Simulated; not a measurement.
A series of calculations on SnS

Part 1: Relaxation

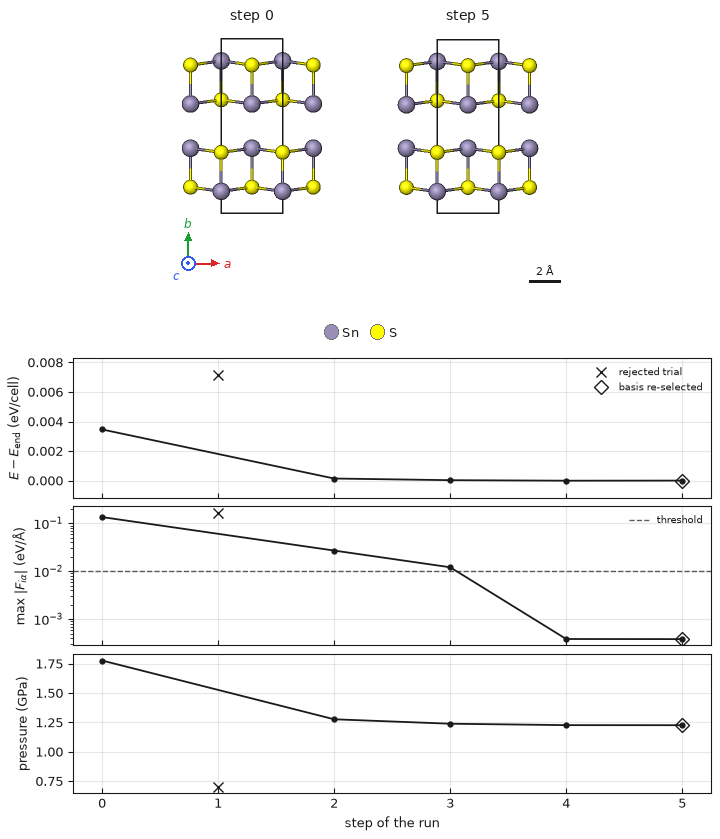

First and last geometry of a relaxation of a crystal of SnS (built on the SnS-type type), with the history of the run. Style: ball-and-stick. Shown: the conventional cell (2 times the calculation's cell), along the c axis. Lengths and directions refer to the drawn axes.

Case: volume × 0.960.

Theory: DFT PBE, scalar-relativistic, plane waves, PAW. Set-up: plane-wave cutoff 420 eV; k-point mesh 10 × 10 × 8; occupations gaussian; smearing width 0.05 eV; no spin polarisation; cell relaxed at fixed volume; force threshold 0.01 eV/Å; at most 40 steps.

Question: What do the curves and the structures tell?

Answer: It converged. The energy falls by 3.5 meV per cell of the calculation in 3 accepted moves (5 points after the start). The largest force component goes from 0.14 to 0.00038 eV/Å. Pressure: 1.78 GPa at the start and 1.23 GPa at the end. The line search rejected the trial step at point 1 of the run, counted from 0. The SCF was repeated once at an unchanged geometry on a basis and grid sized afresh for the cell, which shifted the energy by less than 0.05 meV per cell of the calculation at most. The largest moves relative to the cell, 0.017 Å, are those of Sn atoms. By element the largest moves are Sn 0.017 Å, S 0.014 Å. The drawn cell changes at constant volume: a 4.075 → 4.085 Å (+0.2 %), b 11.592 → 11.531 Å (−0.5 %), c 4.075 → 4.087 Å (+0.3 %). Near-neighbour distances that change, for instance: S–Sn 2.583 → 2.601 Å, S–Sn 2.895 → 2.902 Å. The space group stays Cmcm (No. 63). Cost: 32 s on 4 threads of Arm Neoverse V2 (shared host), peak memory 0.63 GiB.

| step | E − E(0), meV/atom | largest force component, eV/Å | pressure, GPa | note |
| --- | --- | --- | --- | --- |
| 0 | 0.00 | 0.1353 | 1.78 |  |
| 1 | 0.92 | 0.1676 | 0.70 | rejected |
| 2 | -0.83 | 0.0271 | 1.28 |  |
| 3 | -0.86 | 0.0121 | 1.24 |  |
| 4 | -0.87 | 0.0004 | 1.23 |  |
| 5 | -0.87 | 0.0004 | 1.23 | same geometry, new basis |

Part 2: Relaxation

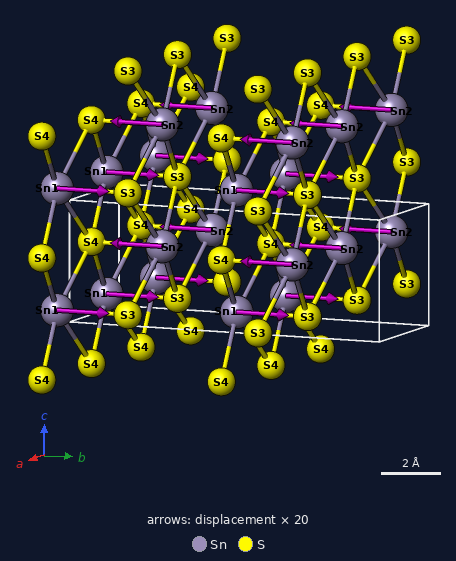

A relaxation of crystalline SnS (built on the SnS-type type). The starting structure is drawn; purple arrows show the displacements (the part carried along by the change of the cell is left out), 20 times their true length.

Style: ball-and-stick. Shown: the conventional cell (2 times the calculation's cell), repeated 2 × 1 × 2 with one cell outlined, slightly off an axis. Lengths and directions refer to the drawn axes.

These are results of DFT PBE, scalar-relativistic, plane waves, PAW, not measurements. Set-up: plane-wave cutoff 420 eV; k-point mesh 10 × 10 × 8; occupations gaussian; smearing width 0.05 eV; no spin polarisation; cell and atoms relaxed; force threshold 0.01 eV/Å; at most 60 steps.

> Describe the change and its energy.

After 4 accepted moves (5 points after the start) the energy has fallen by 14.8 meV per atom. Largest force component: 0.47 eV/Å at the start, 0.0013 eV/Å at the end. The pressure goes from −1.87 to 0.00 GPa. At 1 point the geometry stayed and the basis and grid were re-selected for the new cell (energy shift of less than 0.05 meV per atom at most each time). The largest moves relative to the cell, 0.098 Å, are those of Sn1 and Sn2. Sn2 goes along −b. Largest moves by element: Sn 0.098 Å, S 0.009 Å. Cell: a 4.162 → 4.118 Å (−1.0 %), b 11.518 → 11.820 Å (+2.6 %), c 4.191 → 4.119 Å (−1.7 %). Volume −0.2 %. Some distances before and after: Sn1–S4 2.975 → 2.925 Å, Sn1–S3 2.638 → 2.600 Å. Among the angles between lasting bonds that change: S4–Sn1–S4 166.2° → 169.1°, Sn1–S4–Sn1 166.2° → 169.1°. The space group stays Cmcm (No. 63). Cost: 34 s on 4 threads of Arm Neoverse V2, on a shared host, peak memory 0.64 GiB.

Part 3: A change

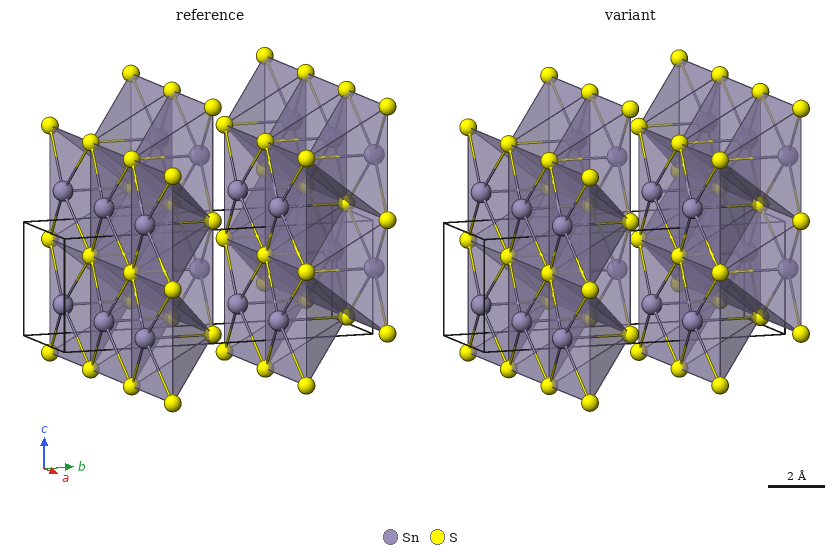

Left: crystalline SnS (built on the SnS-type type). Right: the same structure after one change, at the same scale. Style: polyhedral. Shown: the conventional cell (2 times the calculation's cell), repeated 2 × 1 × 2 with one cell outlined, slightly off an axis. Lengths and directions refer to the drawn axes.

These are results of DFT PBE, scalar-relativistic, plane waves, PAW, not measurements. Set-up: plane-wave cutoff 420 eV; k-point mesh 10 × 10 × 8; occupations gaussian; smearing width 0.05 eV; no spin polarisation.

### What was changed?

The volume is changed by −4.0 %. The cell's shape and the atoms are relaxed at that volume.

### And its effect?

The drawn cell changes as follows: a 4.118 → 4.085 Å (−0.8 %), b 11.820 → 11.531 Å (−2.5 %), c 4.119 → 4.087 Å (−0.8 %); the volume changes by −4.0 %. The largest moves relative to the cell, 0.036 Å, are those of Sn atoms. By element the largest moves are Sn 0.036 Å, S 0.028 Å. Near-neighbour distances before and after: S–Sn 2.925 → 2.902 Å. The space group stays Cmcm (No. 63). The energy rises by 3.6 meV per atom. Pressure: 0.0 GPa before, 1.2 GPa after.
